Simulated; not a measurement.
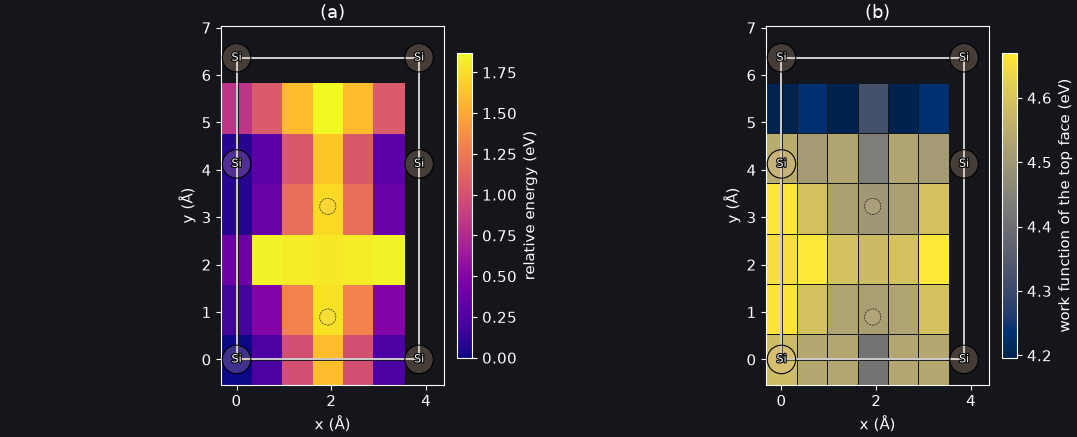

H on a Si(100) slab cut from the P6_3/mmc phase, its upper half relaxed before the scan (8 atoms of substrate and one adsorbate in a 1 × 1 cell). H is moved over the surface cell; relaxed at each place: the height of the adsorbate's atoms; substrate rigid; the origin of the map has the adsorbate above Si7. Places are given modulo a cell vector. The map is drawn in real space over the plane of the surface. Grid: 6 × 6 points; 24 points were computed and 12 follow by symmetry. Energies: eV, counted from the lowest grid point. At some places the adsorbate sinks to or below the level of the top layer. The magnetic moment jumps between some neighbouring points. With one adsorbate in each 1 × 1 cell, its nearest image is 3.9 Å away, so neighbouring adsorbates interact. These are results of DFT PBE, scalar-relativistic, plane waves, PAW, not measurements. Settings: cutoff 420 eV, k-mesh 7×4×1, gaussian smearing 0.05 eV, spin-polarised.

Panel (a) is the energy; panel (b) is the computed work function of the top face, in eV.

Drawn: one coloured cell a grid point, labelled circles for the atoms of the top layer and small ones for the second layer, the outline of one cell of the plane.

> How does the work function of the top face vary over the map, and what is it at the lowest grid point?

It runs from 4.20 eV at a place at or below the level of the top layer, (2/6, 5/6) of the cell vectors to 4.67 eV at a place at or below the level of the top layer, (1/6, 2/6) of the cell vectors. At the lowest grid point, the top site over a surface Si atom, (0/6, 0/6) of the cell vectors, it is 4.58 eV.

```
second ↓, first →   0/6   1/6   2/6   3/6   4/6   5/6
              5/6  4.20  4.23  4.20  4.32  4.20  4.23
              4/6  4.55  4.51  4.53  4.44  4.53  4.51
              3/6  4.67  4.59  4.52  4.50  4.52  4.59
              2/6  4.65  4.67  4.59  4.58  4.59  4.67
              1/6  4.67  4.59  4.53  4.52  4.53  4.59
              0/6  4.58  4.54  4.54  4.41  4.54  4.54
```

PAW datasets: the set soft_1.

Run time: the run behind this (9 atoms in its input) took 68 min (wall time) on 2 threads of Arm Neoverse V1. Command: `dft run input.yaml --threads 2 --pin off --max-ram 6144MiB --backend cpu --events-out ev --progress --plain --runs-dir out`. The host was shared, so the time is rough. The program was a development build.
